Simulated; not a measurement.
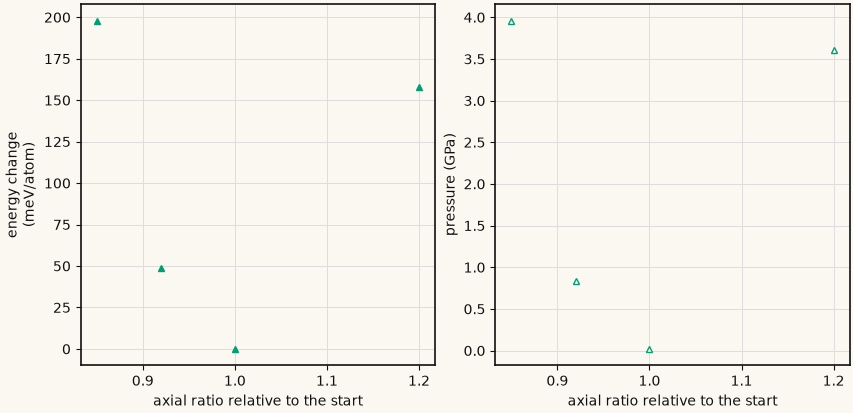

The plot gives the computed energy change and pressure against relative axial ratio for Al₃Ru₂, space group I4/mmm (No. 139).

Structure:
```
CELL_PARAMETERS angstrom
-1.53668 1.53668 7.12583
1.53668 -1.53668 7.12583
1.53668 1.53668 -7.12583
ATOMIC_POSITIONS crystal
Al 0.00000 0.00000 0.00000
Al 0.80626 0.80626 0.00000
Al 0.19374 0.19374 0.00000
Ru 0.60566 0.60566 0.00000
Ru 0.39434 0.39434 0.00000
```

Method: deformation of a crystal at fixed volume, lengths along the axis scaled against those across it, fractional coordinates fixed, by plane-wave density functional theory with PAW datasets, free energies less that of the undisturbed cell, pressure positive in compression; scalar-relativistic. Level: PBEsol, no spin polarisation.

```csv
setting,value
wave cutoff,420 eV
k mesh,24×24×24
occupations,Gaussian
smearing width,0.15 eV
k shift,"(0, 0, 0) (mesh steps)"
start,relaxed
path,tetragonal
axis direction,"(0, 0, 1) (Cartesian unit vector)"
```

The point at relative axial ratio 1.10 is left out of the plot. What does the calculation give there?

```tsv
axial ratio relative to the start	energy change (meV/atom)	pressure (GPa)
1.10	49	1.257
```

Caveats: the atomic fractions, and in a volume scan the shape, are frozen while scaling, which makes layered, chain and framework solids too stiff.

Time and hardware: 5 of the runs behind this (PBEsol single point; inputs of 5 atoms) needed 72 s to 1.8 min of wall time each (median 89 s), on one thread of Intel Xeon at 2.7 GHz. Launch command: `dft run input.yaml --threads 1 --pin off --max-ram 2560MiB --backend cpu --events-out ev --progress --plain --runs-dir out`. The hosts were shared, so the times are rough. The program was a development build.
